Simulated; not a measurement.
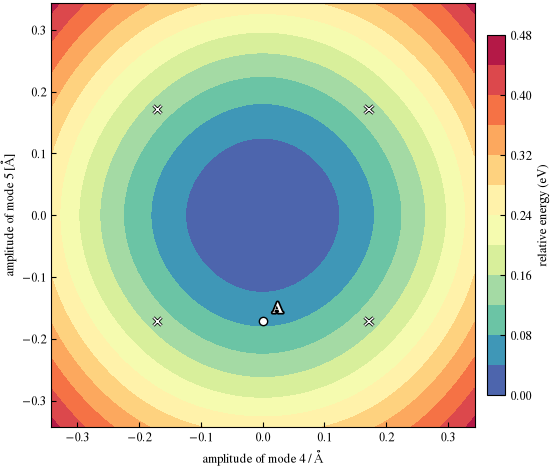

CdAg (R-3m, No. 166; 2 atoms in the cell). The energy is mapped over two normal modes frozen in (zone-centre modes of the 2-atom cell of this scan). The first coordinate is: amplitude of mode 4 (81 cm⁻¹), largest displacement; the second: amplitude of mode 5 (81 cm⁻¹), largest displacement. Nothing is relaxed (the cell and all other modes fixed). The scan uses a 5 × 5 grid; 8 points were computed and 13 follow by symmetry. At 4 points there is no value. Points are written as (first, second). Energies are in eV per cell, from the lowest grid point. These are results of an electronic-structure code, DFT LDA, scalar-relativistic, plane waves, PAW, not measurements. Settings: cutoff 420 eV, k-mesh 18×18×18, gaussian smearing 0.15 eV, no spin polarisation.

Drawn: filled contours, crosses at grid points without a value, the point A. Between grid points the surface is interpolated.

Q: Which way does the force act at A, and how strong is it?

A: A, at (0.000 Å, −0.172 Å), is not a stationary point. The computed force is nearly zero along the first coordinate and 0.82 eV for each Å towards larger values of the second coordinate.

Time and hardware: a run of the calculation behind this (2 atoms in its input) took 31 min of wall time on one thread of Arm Neoverse N1. The command was `dft run input.yaml --threads 1 --pin off --max-ram 2048MiB --backend cpu --events-out ev --progress --plain --runs-dir out`. The host was shared, so the time is rough. The program was a development build.
